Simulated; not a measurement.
**Geometry relaxation, with input and output: Li$_{2}$HfN$_{2}$ (part 2 of 2)**

The same run, continued: Li$_{2}$HfN$_{2}$ (P-3m1, 5 atoms in the cell); DFT, PBEsol, plane waves, PAW, PAW set soft_1, no spin polarisation; cutoff 420 eV, 9×9×4 k-mesh, Fermi–Dirac smearing of 0.03 eV. The structure derives from a Materials Project entry.

Geometry of the input (Å; fractional positions):
```
3.2371  0.0000  0.0000
-1.6186  2.8034  0.0000
0.0000  0.0000  5.4236
Li 0.6667  0.3333  0.3828
Li 0.3333  0.6667  0.6172
Hf 0.0000  0.0000  0.0000
N  0.6667  0.3333  0.7794
N  0.3333  0.6667  0.2206
```

```
basis re-selected at this cell: Δ(F+E_penalty+E_count) = +5.240e-4 eV, ΔP = -0.021 GPa vs the last step (what re-selecting the basis moved, of the pressure what is left beyond the Pulay correction that the steps carried, after the strain that the cell walked since its last selection, with what the two solves' SCF thresholds leave and, on support functions, any second-order correction that the steps lacked; it is no measure of the basis error at this ecutwfc). This SCF's stress stands 5.66e-3 GPa from its target on what of the cell is left free (relax.cell.stress_tol is 5.00e-2 GPa) and its largest allowed force component is 2.62e-3 eV/Å (relax.f_tol is 1.00e-2 eV/Å): within both
SCF converged after 6 iterations
Free energy (F): -16768.076177 eV
Harris-Foulkes:  -16768.076177 eV  (|F-HF|=3.64e-12)
Internal energy: -16768.076177 eV  (E = F + TS)
E sigma→0 (E₀):  -16768.076177 eV
Fermi energy:    12.448268 eV
--- Per-component energies (eV) ---
  E_band       = -220.402013
  E_kinetic    = 699.353281
  E_local      = -8646.691119  (includes V_loc(G=0)·N_el)
  E_nonlocal   = 101.248136
  E_hartree    = 4098.238732
  E_xc         = -402.252631
  E_vxc        = -430.504246  (∫ρ·V_xc dr)
  E_paw        = -7870.391787  (= ΣΔE_a)
  E_vpaw       = -140.287900  (= ΣTr[D̂ρ^β])
  E_aug_tail   = 0.002443  (compensation charges beyond the density's cutoff)
  E_ewald      = -4748.890487
  E_core_change = 1.307254  (= ΣΔE_core)
  E_smearing   = -0.000000  (= −TS)
  E_closure    = 0.000000  (closes the sum)
  Σ components = -16768.076177   (vs F -16768.076177, Δ=0.00e0)
--- Forces (eV/Å), atoms counted from 1 ---
  atom   1  Li    -0.00000000    -0.00000000    -0.00262107
  atom   2  Li     0.00000000     0.00000000     0.00262107
  atom   3  Hf     0.00000000     0.00000000     0.00000000
  atom   4  N      0.00000000     0.00000000    -0.00075932
  atom   5  N     -0.00000000    -0.00000000     0.00075932
  max |Σ_I F_I| component: 9.25e-18 eV/Å
--- Stress (GPa, compression-positive) ---
       -0.005659       0.000000      -0.000000
        0.000000      -0.005659      -0.000000
       -0.000000      -0.000000       0.001015
  P = ⅓ Tr σ = -0.0034 GPa (-0.034 kbar)
--- Band table (eV; the first three rows and the last of 43) ---
  k-point 0: bands = ["-49.3179", "-32.1999", "-31.9971", "-18.1819", "-17.7615", "-17.7615", "-2.5295", "-0.7662", "0.7913", "0.8105", "0.8105", "0.8429", "0.8429", "0.8888", "1.0134", "6.5183", "8.6545", "8.6545", "11.1627", "11.5652", "11.5652", "15.0125", "15.0125", "15.4206", "16.1630", "18.9785"]
  k-point 1: bands = ["-49.3179", "-32.2004", "-31.9967", "-18.1817", "-17.7615", "-17.7615", "-2.5021", "-0.8244", "0.7913", "0.8104", "0.8104", "0.8429", "0.8429", "0.8888", "0.9930", "6.9319", "8.6906", "8.6906", "10.3849", "11.4643", "11.4643", "14.9669", "14.9669", "15.6765", "16.8233", "18.9312"]
  k-point 2: bands = ["-49.3179", "-32.2008", "-31.9963", "-18.1815", "-17.7615", "-17.7615", "-2.4729", "-0.8840", "0.7913", "0.8103", "0.8103", "0.8430", "0.8430", "0.8888", "0.9745", "7.5464", "8.7286", "8.7286", "9.4858", "11.3652", "11.3652", "14.9216", "14.9216", "15.9039", "17.9428", "18.6085"]
  k-point 42: bands = ["-49.2772", "-32.0869", "-32.0869", "-18.2248", "-18.2248", "-18.0225", "-1.0019", "-1.0019", "0.8137", "0.8179", "0.8179", "0.8249", "0.8625", "0.9210", "0.9210", "8.0382", "8.0382", "8.0484", "9.0514", "9.4628", "9.4628", "15.7293", "16.1242", "16.1242", "17.4339", "20.6465"]
--- Relaxed structure (4 steps of the walk, 4 accepted, 1 SCFs on fresh bases) ---
  F+E_penalty+E_count = -16768.07617730 eV   max|allowed force component| = 2.621e-3 eV/Å   (the final SCF, on the basis selected at the relaxed cell)
  cell:  # Å, volume = 48.8970 Å³
    - [3.227978736336847, 2.8786032206351734e-11, 3.877952475295754e-19]
    - [-1.6139893681933528, 2.795511588529307, -3.997219451327098e-30]
    - [6.497268608904325e-19, 3.7511997803481226e-19, 5.418639714624584]
  atoms:
    - { symbol: Li, position: [0.6666666666666666, 0.33333333333333326, 0.38204599852891646] }
    - { symbol: Li, position: [0.3333333333333333, 0.6666666666666664, 0.6179540014710835] }
    - { symbol: Hf, position: [1.889760907566225e-35, -8.766288975410857e-37, -1.099475855178091e-20] }
    - { symbol: N, position: [0.6666666666666666, 0.33333333333333326, 0.7784802356029301] }
    - { symbol: N, position: [0.3333333333333333, 0.6666666666666664, 0.22151976439706977] }
```

### File rho_z.tsv
```
# z_ang	rho[e/angstrom^3]
# format = dft-planar-average/11
# lattice	3.227978736	0.000000000	0.000000000
# lattice	-1.613989368	2.795511589	-0.000000000
# lattice	0.000000000	0.000000000	5.418639715
# sites	5
# site	3	1.613989368	0.931837196	2.070169620
# site	3	-0.000000000	1.863674392	3.348470094
# site	72	0.000000000	-0.000000000	-0.000000000
# site	7	1.613989368	0.931837196	4.218303922
# site	7	-0.000000000	1.863674392	1.200335793
0.000000	3.474009e0
0.135466	3.126010e0
0.270932	2.314188e0
0.406398	1.491279e0
0.541864	9.412765e-1
0.677330	6.902753e-1
0.812796	6.351231e-1
0.948262	6.535867e-1
1.083728	6.687893e-1
1.219194	6.575256e-1
1.354660	6.141340e-1
1.490126	5.401078e-1
1.625592	4.708520e-1
1.761058	4.638329e-1
1.896524	5.156485e-1
2.031990	5.421033e-1
2.167456	4.730919e-1
2.302922	3.265369e-1
2.438388	1.813295e-1
2.573854	9.822575e-2
2.709320	7.609203e-2
2.844786	9.822575e-2
2.980252	1.813295e-1
3.115718	3.265369e-1
3.251184	4.730919e-1
3.386650	5.421033e-1
3.522116	5.156485e-1
3.657582	4.638329e-1
3.793048	4.708520e-1
3.928514	5.401078e-1
4.063980	6.141340e-1
4.199446	6.575256e-1
4.334912	6.687893e-1
4.470378	6.535867e-1
4.605844	6.351231e-1
4.741310	6.902753e-1
4.876776	9.412765e-1
5.012242	1.491279e0
5.147708	2.314188e0
5.283174	3.126010e0
```

### Trajectory as extended XYZ (Å, eV, eV/Å), 5 frames, from step=1 to step=5
```
5
Lattice="3.2371 0.0000 0.0000 -1.6186 2.8034 0.0000 0.0000 0.0000 5.4236" Properties=species:S:1:pos:R:3:forces:R:3 step=1 energy=-16768.07450 pressure_GPa=-0.98
Li    1.6186    0.9345    2.0761    0.0000   0.0000  -0.0493
Li    0.0000    1.8690    3.3475    0.0000   0.0000   0.0493
Hf    0.0000    0.0000    0.0000    0.0000   0.0000   0.0000
N     1.6186    0.9345    4.2271    0.0000   0.0000  -0.0533
N     0.0000    1.8690    1.1965    0.0000   0.0000   0.0533
5
Lattice="3.2279 0.0000 0.0000 -1.6140 2.7955 0.0000 0.0000 0.0000 5.4268" Properties=species:S:1:pos:R:3:forces:R:3 step=2 energy=-16768.07637 pressure_GPa=-0.19
Li    1.6140    0.9318    2.0759    0.0000   0.0000  -0.0341
Li    0.0000    1.8636    3.3509    0.0000   0.0000   0.0341
Hf    0.0000    0.0000    0.0000    0.0000   0.0000   0.0000
N     1.6140    0.9318    4.2256    0.0000   0.0000  -0.0078
N     0.0000    1.8636    1.2012    0.0000   0.0000   0.0078
5
Lattice="3.2281 0.0000 0.0000 -1.6140 2.7956 0.0000 0.0000 0.0000 5.4151" Properties=species:S:1:pos:R:3:forces:R:3 step=3 energy=-16768.07673 pressure_GPa=0.13
Li    1.6140    0.9319    2.0682    0.0000   0.0000   0.0054
Li    0.0000    1.8637    3.3469    0.0000   0.0000  -0.0054
Hf    0.0000    0.0000    0.0000    0.0000   0.0000   0.0000
N     1.6140    0.9319    4.2157    0.0000   0.0000  -0.0097
N     0.0000    1.8637    1.1994    0.0000   0.0000   0.0097
5
Lattice="3.2280 0.0000 0.0000 -1.6140 2.7955 0.0000 0.0000 0.0000 5.4186" Properties=species:S:1:pos:R:3:forces:R:3 step=4 energy=-16768.07670 pressure_GPa=0.02
Li    1.6140    0.9318    2.0702    0.0000   0.0000  -0.0026
Li    0.0000    1.8637    3.3485    0.0000   0.0000   0.0026
Hf    0.0000    0.0000    0.0000    0.0000   0.0000   0.0000
N     1.6140    0.9318    4.2183    0.0000   0.0000  -0.0007
N     0.0000    1.8637    1.2003    0.0000   0.0000   0.0007
5
Lattice="3.2280 0.0000 0.0000 -1.6140 2.7955 0.0000 0.0000 0.0000 5.4186" Properties=species:S:1:pos:R:3:forces:R:3 step=5 energy=-16768.07618 pressure_GPa=-0.00
Li    1.6140    0.9318    2.0702    0.0000   0.0000  -0.0026
Li    0.0000    1.8637    3.3485    0.0000   0.0000   0.0026
Hf    0.0000    0.0000    0.0000    0.0000   0.0000   0.0000
N     1.6140    0.9318    4.2183    0.0000   0.0000  -0.0008
N     0.0000    1.8637    1.2003    0.0000   0.0000   0.0008
```

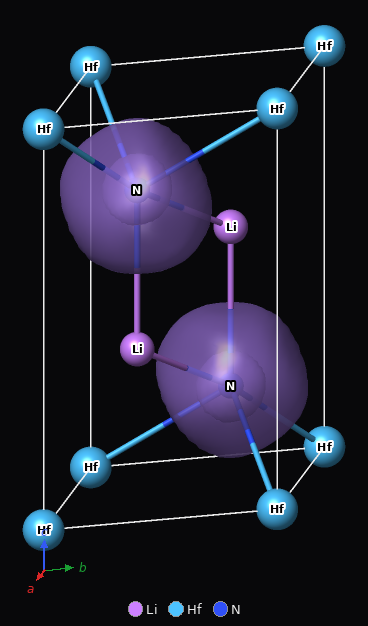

Fig. 1: Isosurface of the ELF at 0.7 (purple), seen slightly off an axis. Core shells and regions of very low density are left out. Sticks mark near contacts. The outline is the cell set on symmetry axes. Along the contacts the grid gives the following. Li–N (2.06 Å): the ELF is about 0.65 at the midpoint. Hf–N (2.22 Å): the ELF peaks at about 0.80 in the valence shell of N, 0.7 Å from its nucleus, and drops to about 0.20 between the two atoms. The plotted fields are those of the smooth pseudo-waves, so they aren't physical inside the PAW spheres.

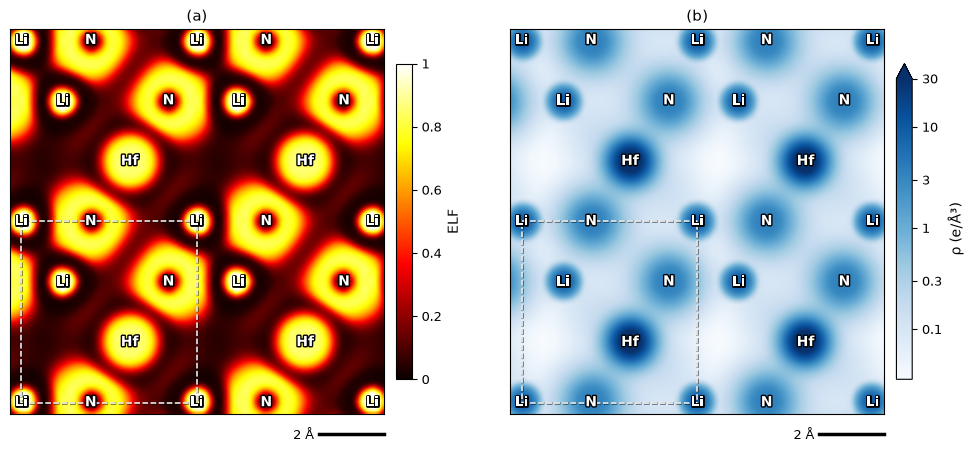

Fig. 2: (a) electron localisation function; (b) valence pseudo-density on the (110) plane of the conventional cell. The plane passes through Li, Hf and N nuclei. Li–N (2.06 Å): the density is about 0.36 e/Å³ at the midpoint; the ELF is about 0.65 at the midpoint. Hf–N (2.22 Å): ρ is about 0.58 e/Å³ halfway; the ELF peaks at about 0.80 in the valence shell of N, 0.7 Å from its nucleus, and drops to about 0.20 between the two atoms. Li–N (2.15 Å): ρ is about 0.3 e/Å³ halfway; the ELF is about 0.65 at the midpoint. Away from the nuclei the density in this plane falls to 0.03 e/Å³ at its lowest. The strong features right at Li and Hf lie inside the PAW spheres (semicore, d or f shells) and say nothing about bonding.

### Results in brief

| quantity | value |
| --- | --- |
| outcome | converged |
| space group (tolerance 0.01 Å) | P-3m1 (164) |
| electrons treated | 42 |
| free energy | −16768.0762 eV |
| Fermi energy | 12.448 eV |
| gap on the k-point mesh | 1.80 eV |
| pressure | 0.00 GPa |
| final volume | 48.90 Å³ |
| largest force (length of the vector) at the end | 0.003 eV/Å |
| final cell | a = 3.228 Å, b = 3.228 Å, c = 5.419 Å, α = 90.00°, β = 90.00°, γ = 120.00° |
| wall time | 29 s (CPU time 32 s) |
| peak memory | 0.41 GiB |

The program warns: the PAW datasets were made with another functional. Spin–orbit coupling is left out, which matters for Hf.

Hardware: 2 threads of Intel Xeon at 2.5 GHz (Skylake/Cascade Lake). The host was shared with other jobs. The program was a development build.
